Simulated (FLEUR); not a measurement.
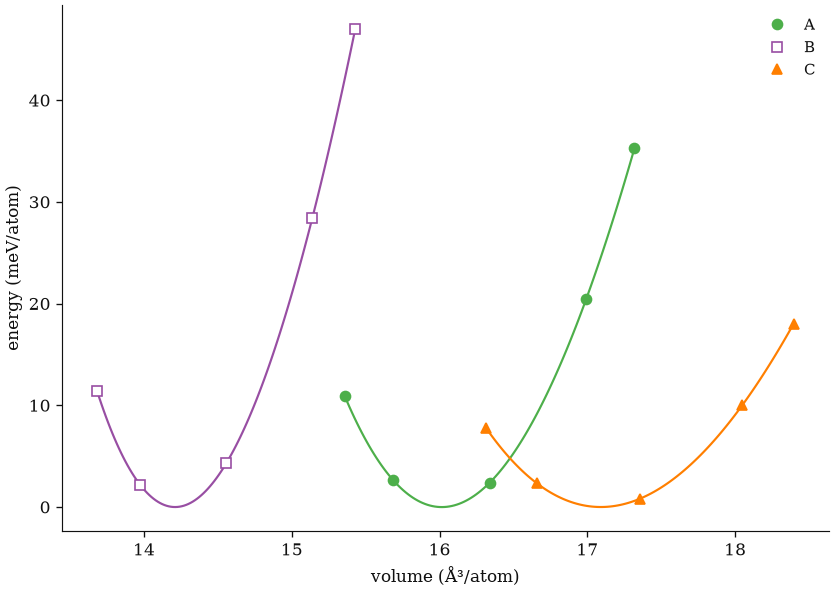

The picture above shows the energy against volume, with one curve for each compound, for CuAu, MgSi and TiAl (all in space group P4/mmm (No. 123)). The labels are replaced by letters.

Calculation (FLEUR MaX-R8.1 (later development tree)): all-electron LAPW DFT, no spin polarisation; energies at scaled volumes of the given cell, shape and fractions fixed, counted from the fit's minimum, third-order Birch-Murnaghan fit. Level: SCAN.

- k mesh: 9×9×7
- occupations: Fermi–Dirac
- smearing width: 0.05 eV
- potentials: all electron

Q: Which letter stands for which compound?

A: A: TiAl; B: CuAu; C: MgSi.

Limits of the calculation: spin-orbit coupling left out, heavy elements (CuAu); the atomic fractions, and in a volume scan the shape, are frozen while scaling, which makes layered, chain and framework solids too stiff.
